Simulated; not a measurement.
System: SiNi₃, space group Pm-3m (No. 221).

Starting cell:
```xyz
4
Lattice="3.4610 0.0000 0.0000 0.0000 3.4610 0.0000 0.0000 0.0000 3.4610" Properties=species:S:1:pos:R:3 pbc="T T T"
Si    0.0000    0.0000    0.0000
Ni    0.0000    1.7305    1.7305
Ni    1.7305    0.0000    1.7305
Ni    1.7305    1.7305    0.0000
```

Method: plane-wave density functional theory, PAW datasets, Gaussian smearing 0.15 eV: harmonic lattice thermodynamics at fixed volume from displacements in the supercell given. Level: PBEsol, collinear spin. The state reached is without moments.

```
            setting      value
            PAW set     soft_2
        wave cutoff     420 eV
k mesh of unit cell   10×10×10
          supercell  (2, 2, 2)
```

Describe the result: the phonon free energy against temperature. The temperature takes the values 100, 200, 300, 400, 500, 600, 700, 800, 900, 1000 K.

The phonon free energy falls from 41 meV/atom at temperature 100 K to −299 meV/atom at 1000 K. The zero point phonon energy is 43.1 meV/atom.

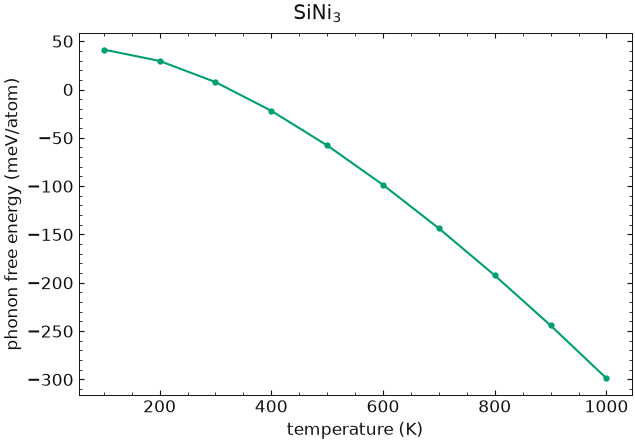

Note: a metal or a gap under 0.1 eV, low and unstable modes depend on mesh and smearing.

Run time: the PBEsol phonon run behind this took 2.8 min of wall time on 4 threads of Intel Xeon Platinum 8488C (Sapphire Rapids), with a peak memory of 5.3 GiB. Launch command: `dft run input.yaml --threads 4 --pin off --max-ram 7168MiB --backend cpu --events-out ev --progress --plain --runs-dir out`. The host was shared with other jobs. The program was a development build.
